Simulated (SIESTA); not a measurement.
**Cu: 7 runs along one coordinate**

System: Cu (I4/mmm, 1 atom in the cell).
Method: Kohn-Sham DFT of a periodic cell, PBEsol, PseudoDojo 0.4 standard, converted to PSML, no spin polarisation (SIESTA 5.4.2).

The 7 runs differ only in the geometry, by an even scaling of the cell at fixed fractional positions. The structure derives from a Materials Project entry.

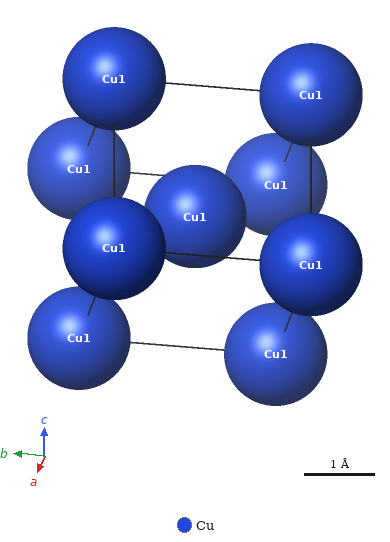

Figure 1. The structure of run 4 (spheres-only view of the cell 2 times as large as that of the calculation, set on its symmetry axes, seen at an oblique angle; atoms are numbered from 1 in the order of the input). An atom can appear more than once, as a periodic image.

## Input of run 4
```
SystemName                      Cu
SystemLabel                     Cu
NumberOfSpecies                 1
NumberOfAtoms                   1
%block ChemicalSpeciesLabel
  1  29 Cu
%endblock ChemicalSpeciesLabel

LatticeConstant                 1.0 Ang
%block LatticeVectors
    -1.4427933200     1.4427933200     1.3760814500
     1.4427933200    -1.4427933200     1.3760814500
     1.4427933200     1.4427933200    -1.3760814500
%endblock LatticeVectors
AtomicCoordinatesFormat         Fractional
%block AtomicCoordinatesAndAtomicSpecies
     0.0000000000     0.0000000000     0.0000000000  1  Cu
%endblock AtomicCoordinatesAndAtomicSpecies

%block kgrid.MonkhorstPack
   13   0   0  0.0
    0  13   0  0.0
    0   0  13  0.0
%endblock kgrid.MonkhorstPack
XC.Functional                   GGA
XC.Authors                      PBEsol
PAO.BasisSize                   DZP
PAO.EnergyShift                 0.003 Ry
Mesh.Cutoff                     800 Ry
OccupationFunction              FD
ElectronicTemperature           0.05 eV
MaxSCFIterations                120
SCF.MustConverge                false
SCF.Mixer.Method                Pulay
SCF.Mixer.Weight                0.25
SCF.Mixer.History               8
SCF.DM.Tolerance                5.0e-05
SCF.H.Tolerance                 1.0e-03 eV
WriteForces                     true
Charge.Mulliken                 end
%block PAO.Basis
  Cu 5
  n=3 0 2
    2.374 0.000
  n=4 0 2
    7.224 0.000
  n=3 1 2
    2.662 0.000
  n=4 1 1
    7.224
  n=3 2 2
    4.908 0.000
%endblock PAO.Basis
```

Command:
```bash
siesta < Cu.fdf > Cu.out 2>&1
```

Lattice vectors (Å) and fractional positions of run 4:
```
  -1.442793    1.442793    1.376081
   1.442793   -1.442793    1.376081
   1.442793    1.442793   -1.376081
Cu  0.000000  0.000000  0.000000
```

Run 2 differs from it as follows:
```diff
-    -1.4427933200     1.4427933200     1.3760814500
-     1.4427933200    -1.4427933200     1.3760814500
-     1.4427933200     1.4427933200    -1.3760814500
+    -1.4232937226     1.4232937226     1.3574834749
+     1.4232937226    -1.4232937226     1.3574834749
+     1.4232937226     1.4232937226    -1.3574834749
```

## Results, with one run withheld

```csv
run,volume per atom (Å³),"free energy per atom, from the lowest run given (meV)",pressure (GPa)
1,10.771,14.61,9.43
2,11.000,?,?
3,11.229,0.00,1.28
4,11.458,0.58,−2.13
5,11.687,6.02,−5.36
6,11.916,15.60,−8.02
7,12.146,28.89,−10.37
```

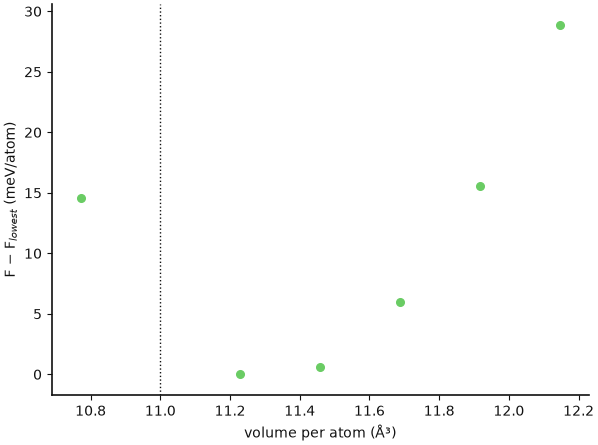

Figure 2. Free energy per atom of the runs given; the dotted line marks run 2.

Estimate the energy of run 2 from the others.

A cubic polynomial in V^(−2/3) (the Birch–Murnaghan form), fitted to the 6 runs given, misses them by at most 0.08 meV per atom. With x = V^(−2/3) − 0.19605 Å⁻², it reads F = 1.669 − 1676.3 x + 3.4476e+05 x² + 2.3916e+05 x³ (meV per atom). At run 2 it gives 4.40 meV per atom, and the run itself gives 4.39. The slope of the fit gives a pressure −dF/dV of 5.06 GPa there, and the run prints 5.00 GPa. The two needn't agree exactly: the fit is approximate, and the printed stress is taken on a finite basis. The fit has its minimum at 11.309 Å³ per atom, where V d²F/dV² gives 172 GPa. Cell shape and fractional positions are held, so this is the stiffness under even scaling; the relaxed bulk modulus wasn't computed.

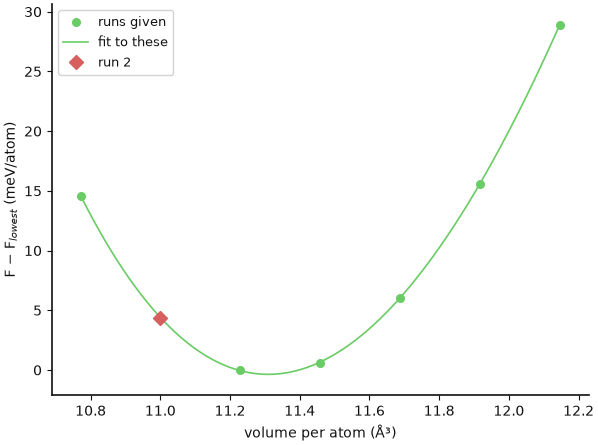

Figure 3. The fit and the withheld run.

## Some lines of the output (run 2)
```
[...]
outcell: Cell volume (Ang**3)        :     10.9998
stepf: Fermi-Dirac step function
siesta: Etot    =     -5148.699125
siesta: FreeEng =     -5148.705407
        iscf     Eharris(eV)        E_KS(eV)     FreeEng(eV)     dDmax    Ef(eV) dHmax(eV)
siesta: E_KS(eV) =            -5154.9933
siesta: E_KS - E_eggbox =     -5154.9933
siesta: Etot    =     -5154.993336
siesta: FreeEng =     -5154.995680
siesta:         Fermi =      -2.356029
siesta: Cell volume =         10.999770 Ang**3
    Orbital volume contribution        =           0.808433 eV
```

Notes: Points of doubt noted for this run: mulliken charges of long orbitals. With a small basis of atomic orbitals these values can differ much from converged plane-wave results.

Run times: 7 timed runs behind this (PBEsol single point) took 19 to 23 s of wall time each (median 22 s), on one thread of Arm Neoverse V2. Launch command of the longest: `siesta Cu.fdf > Cu.out 2>&1`. The hosts were shared with other jobs, which can slow a run.
